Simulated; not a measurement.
```
Fe B
1.0
     5.04881    0.00000    0.00000
     0.00000    5.04881    0.00000
     0.00000    0.00000    4.23102
Fe B
8 4
Direct
  0.16667 0.66667 0.00000
  0.66667 0.16667 0.50000
  0.33333 0.16667 0.00000
  0.83333 0.66667 0.50000
  0.83333 0.33333 0.00000
  0.33333 0.83333 0.50000
  0.16667 0.33333 0.50000
  0.66667 0.83333 0.00000
  0.00000 0.00000 0.25000
  0.50000 0.50000 0.75000
  0.00000 0.00000 0.75000
  0.50000 0.50000 0.25000
```

Space group I4/mcm; a structure taken from a database or generated by program, which may or may not match a known phase; spin-polarised.

Level of theory: DFT PBE, scalar-relativistic, plane waves, PAW.

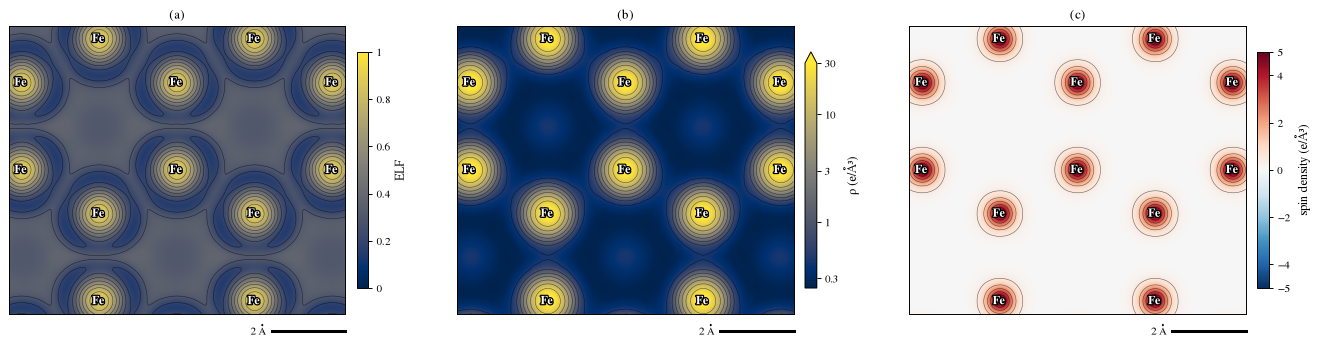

Fe₂B. (a) ELF; (b) valence pseudo-density; (c) spin density on the (110) plane of the conventional cell.

Core electrons are frozen (PAW), and the valence fields are smoothed inside the atomic spheres.

What does the map show?

Answer.
- The section cuts through Fe sites.
- Fe–Fe (2.38 Å): the density is about 0.44 e/Å³ at the midpoint; the ELF is about 0.30 at the midpoint.
- Fe–Fe (2.43 Å): the density is about 0.4 e/Å³ at the midpoint; the ELF is about 0.30 at the midpoint (no shared electron pair shows on this line).
- Between the atoms the lowest density in this plane is 0.24 e/Å³.
- The features right at Fe lie inside the PAW spheres, where the map follows smoothed inner orbitals and isn't to be read closely.
- The largest spin moments sit on Fe: +1.9 μB (×8) in one cell of 12 atoms, with smaller moments on B (up to −0.12 μB): parallel moments (a ferromagnetic arrangement) in this solution. The cell of the calculation (6 atoms) carries 7.3 μB of net spin moment.

The run behind this (6 atoms in its input, 2 SCF iterations) needed 6.5 min of wall time on one thread of Intel Xeon at 2.5 GHz (Skylake/Cascade Lake), with a peak memory of 0.87 GiB. The command was `dft run input.yaml --threads 1 --pin off --max-ram 2560MiB --backend cpu --events-out ev --progress --plain --runs-dir out`. The host was shared, so the time is rough. The program was a development build.
